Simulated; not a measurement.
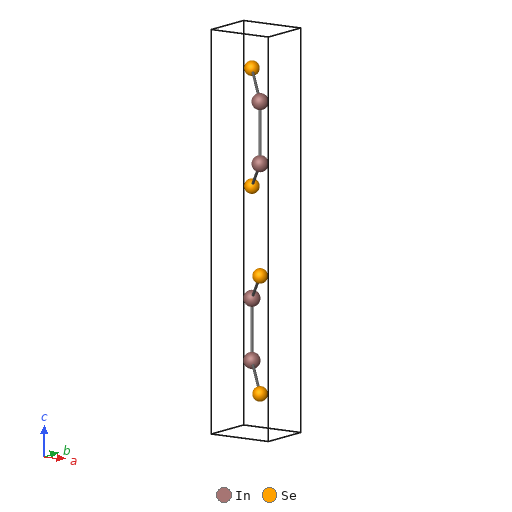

System: InSe, space group P6_3/mmc (No. 194). The picture shows the cell.

Starting cell:
```xyz
8
Lattice="4.0896 0.0000 0.0000 -2.0448 3.5417 0.0000 0.0000 0.0000 18.4030" Properties=species:S:1:pos:R:3 pbc="T T T"
In    0.0000    2.3611    3.1880
In    2.0448    1.1806   12.3895
In    0.0000    2.3611    6.0135
In    2.0448    1.1806   15.2150
Se    0.0000    2.3611   11.1185
Se    2.0448    1.1806    1.9170
Se    0.0000    2.3611   16.4860
Se    2.0448    1.1806    7.2845
```

Displacement pattern for amplitude 1 (x, y, z for each atom, in the order of the cell):
```tsv
atom	x	y	z
In1	0.00	0.00	0.00
In2	0.00	0.00	0.55
In3	0.00	0.00	0.00
In4	0.00	0.00	-0.55
Se5	0.00	0.00	1.00
Se6	0.00	0.00	0.00
Se7	0.00	0.00	-1.00
Se8	0.00	0.00	0.00
```

Computed with an electronic-structure code: a normal mode of the cell frozen into a crystal at growing amplitude, by plane-wave density functional theory with PAW datasets, free energies less that of the undisturbed cell; scalar-relativistic. Level: PBE, no spin polarisation.

```
       setting                   value
   wave cutoff                  420 eV
        k mesh                 12×12×2
   occupations                Gaussian
smearing width                 0.05 eV
       k shift  (0, 0, 0) (mesh steps)
         start                 relaxed
```

Predict the energy change and force along the mode against mode amplitude. The mode amplitude takes the values −0.20, −0.10, 0.00, 0.15 Å.

The energy rises on both sides of the starting structure, which is therefore a minimum along this path. The energy change is 140.2 meV/cell at mode amplitude −0.20 Å and 108.9 meV/cell at 0.15 Å; the lowest computed point is at mode amplitude 0.00 Å (0.0 meV/cell). The force along the mode falls from 1.29 eV/Å at mode amplitude −0.20 Å to −1.56 eV/Å at 0.15 Å, and changes sign near 0.00 Å.

```csv
"mode amplitude, largest move (Å)",energy change (meV/cell),force along the mode (eV/Å)
-0.20,140.2,1.29
-0.10,38.1,0.73
0.00,0.0,0.00
0.15,108.9,-1.56
```

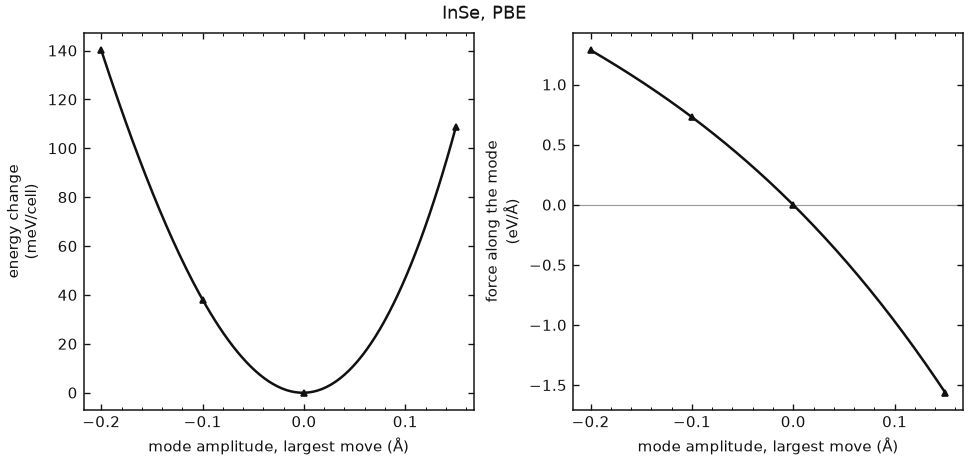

Run times: 4 of the runs behind this (PBE single point; inputs of 8 atoms) took 34 to 61 s of wall time each, on 2 threads of Intel Xeon at 2.5 GHz (Skylake/Cascade Lake). Launch command: `dft run input.yaml --threads 2 --pin off --max-ram 5120MiB --backend cpu --events-out ev --progress --plain --runs-dir out`. The hosts were shared with other jobs. The program was a development build.
